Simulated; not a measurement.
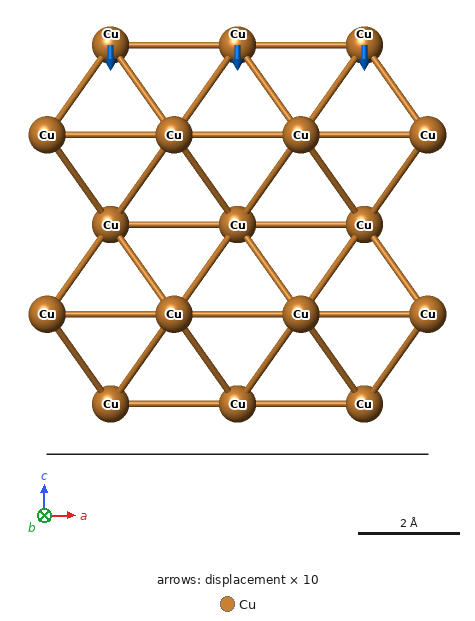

This is a constrained relaxation of a slab of composition Cu (cut from the Fm-3m phase). The starting structure is drawn; blue arrows show the displacements, magnified 10 times.

Style: ball-and-stick. Shown: the 3 × 2 repeat of the cell, outlined in the plane, without the vacuum, along the b axis.

Case: clean slab, lower half held. The slab is the (1 0 0) face of Cu. 2 atoms are held fixed.

Theory: DFT PBEsol, scalar-relativistic, plane waves, PAW. Set-up: plane-wave cutoff 420 eV; k-point mesh 11 × 11 × 1; occupations gaussian; smearing width 0.1 eV; no spin polarisation; dipole correction; atoms relaxed in a fixed cell; force threshold 0.03 eV/Å; at most 70 steps.

**What did the optimiser do to the structure, and how much energy did it gain?**

The atom that moves furthest is a Cu atom (0.052 Å along the normal (−c)). The cell stays as it was. Among the contacts that change: Cu–Cu 2.520 → 2.479 Å. The energy falls by 6.8 meV per cell of the calculation in 2 accepted moves (3 points after the start). Largest force component left free by the constraints: 0.25 eV/Å at the start, 0.0095 eV/Å at the end. 1 step only repeated the SCF at the same geometry. Cost: 53 s on 1 thread of Intel(R) Xeon(R) 6975P-C (Granite Rapids) (shared host), peak memory 0.51 GiB.
